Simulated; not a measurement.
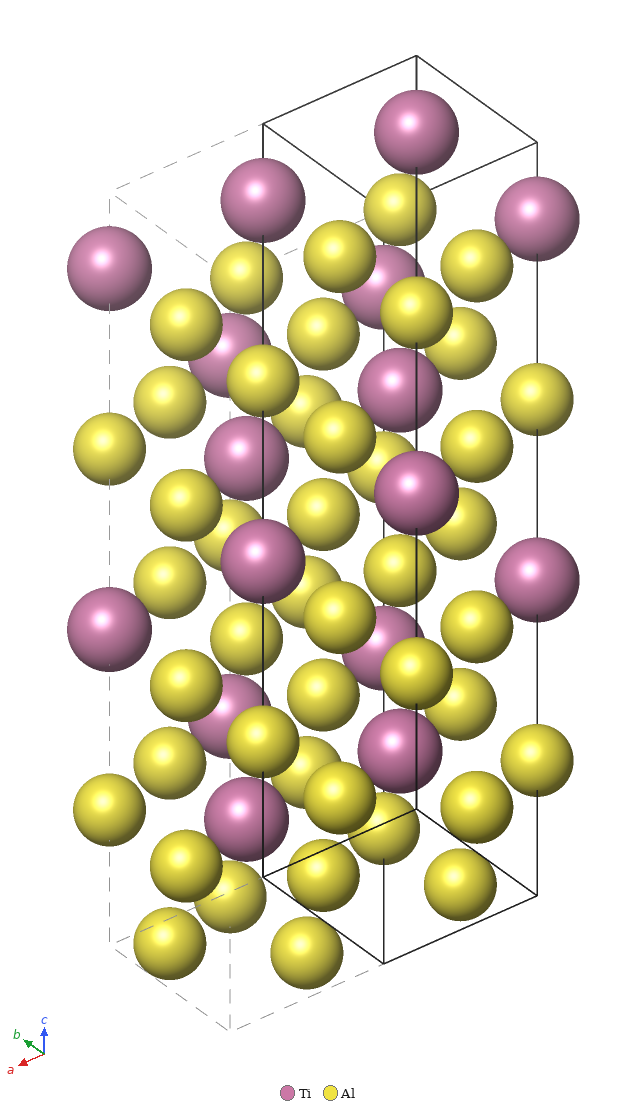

Spheres-only drawing of the structure, looking from a general direction. The conventional unit cell (solid box) is repeated to 2×1×1 cells.

TiAl3, space group P4mm (No. 99), a = 3.82 Å, b = 3.82 Å, c = 17.86 Å, α = 90.00°, β = 90.00°, γ = 90.00°.

Level of theory and settings: DFT PBEsol, scalar-relativistic, plane waves, PAW, plane-wave cutoff 420 eV, k-points about 0.14 Å⁻¹ apart, Gaussian smearing of 0.15 eV, no spin polarisation.

Is the electronic structure metallic or gapped?

No gap: in this calculation bands cross the Fermi level.

Which way would the volume go on relaxing?

The computed pressure is -2.0 GPa (stretched: it would shrink). The stress isn't hydrostatic: its largest component is 5.2 GPa in size.

It goes back to a structure listed in the Materials Project. The crystal was then opened or pressed together across a cut. It was the input of a calculation with the program.

At this level of theory the run's own cell isn't at rest (forces up to 1.4 eV/Å), so its distances can differ from those at equilibrium, the more so the softer the solid.

Run time: the PBEsol single point behind this (16 atoms in its input) took 13 s (wall time) on 2 threads of AMD EPYC 9R45 (Zen 5), with a peak memory of 0.94 GiB. The command was `dft run input.yaml --threads 2 --pin off --max-ram 5120MiB --backend cpu --events-out ev --progress --plain --runs-dir out`. The host was shared, so the time is rough. The program was a development build.
